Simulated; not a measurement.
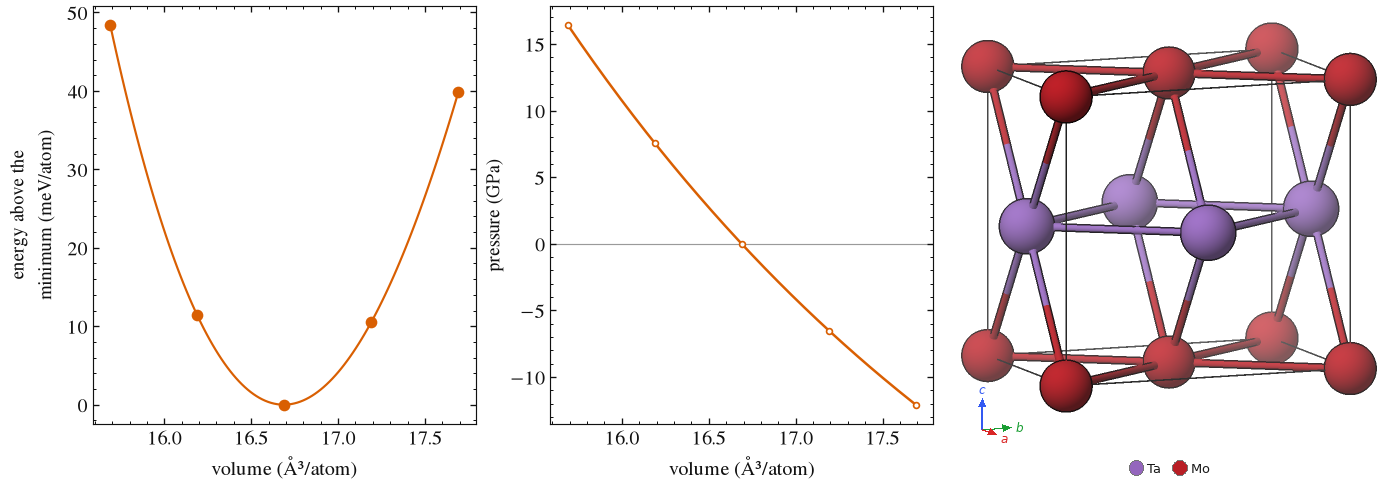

Plotted: energy above the minimum and pressure against volume for TaMo, space group Cmmm (No. 65). The conventional cell is drawn beside the plot.

Cell as given: a = 2.830 Å, b = 2.830 Å, c = 4.453 Å, α = 90.00°, β = 90.00°, γ = 110.58°; 2 atoms.

How it was computed, with an electronic-structure code: third-order Birch-Murnaghan fit to density functional energies at scaled volumes of the given relaxed cell, shape and atoms relaxed at each volume (as far as symmetry leaves them free); energies count from the fitted minimum; plane waves with PAW datasets, Γ-centred k mesh. Level: r2SCAN, no spin polarisation.

```csv
setting,value
wave cutoff,500 eV
k mesh,16×16×10
occupations,Gaussian
smearing width,0.1 eV
```

Give the fitted equation-of-state parameters.

Answer. A third-order Birch–Murnaghan fit gives V0 = 16.69 Å³/atom, B0 = 233 GPa and B′ = 4.2.

Read off the course of the pressure.

Answer. It falls from 16.43 GPa at volume 15.689 Å³/atom to −12.08 GPa at 17.691 Å³/atom, and changes sign near 16.69 Å³/atom.

Wall times with 2 atoms in the input, where recorded: r2SCAN fixed-volume relaxation (4 runs), 1.7 to 2.3 min each; r2SCAN cell relaxation, 2.3 min. They ran on one thread (processor not recorded). The times give a sense of scale, and aren't a controlled comparison. The program was a development build.
